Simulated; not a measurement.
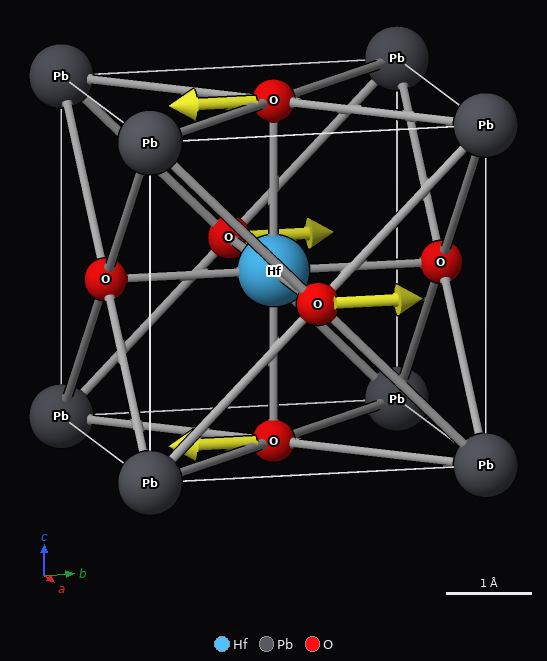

One vibrational mode of crystalline HfPbO3 at the zone centre. The yellow arrows give the relative displacements of the atoms. Style: ball-and-stick. Shown: the cell of the calculation, slightly off an axis.

Theory: DFT PBEsol, scalar-relativistic, plane waves, PAW.

The input:
```yaml
crystal:
  lattice:
    - [4.1188547109, 0.0, 0.0]
    - [0.0, 4.1188547109, 0.0]
    - [0.0, 0.0, 4.1188547109]
  atoms:
    - { symbol: Hf, position: [0.5, 0.5, 0.5] }
    - { symbol: Pb, position: [0.0, 0.0, 0.0] }
    - { symbol: O, position: [0.0, 0.5, 0.5] }
    - { symbol: O, position: [0.5, 0.0, 0.5] }
    - { symbol: O, position: [0.5, 0.5, 0.0] }
basis:
  ecutwfc: 420
kpoints:
  mp_grid: { grid: [8, 8, 8] }
hamiltonian:
  xc: pbesol
scf:
  occupations: { method: fixed }
output:
  eigenvalues: true
phonons:
  method: dfpt
  dielectric: true
  rigid_motions: translations
  eigenvectors: true
```

Launched with:
```bash
dft run input.yaml --threads 2 --pin off --max-ram 7168MiB --backend cpu --events-out ev --progress --plain --runs-dir out
```

Frequencies are those without the non-analytic (LO–TO) term.

**Describe the mode and give its frequency.**

This is the T₂u mode (triply degenerate; one member of the set is drawn) at 109 cm⁻¹, optical level 2 of 4, counted from below (1 lower level is imaginary, so the structure is unstable), silent by symmetry (neither infrared- nor Raman-active). The Hf and Pb atoms stay at rest; atoms of one kind move against one another, with no net shift of their sublattice.

Cost: the PBEsol phonon run behind this took 5.6 min of wall time on 2 threads of Arm Neoverse N1, with a peak memory of 2 GiB. The host was shared, so the time is rough. The program was a development build.
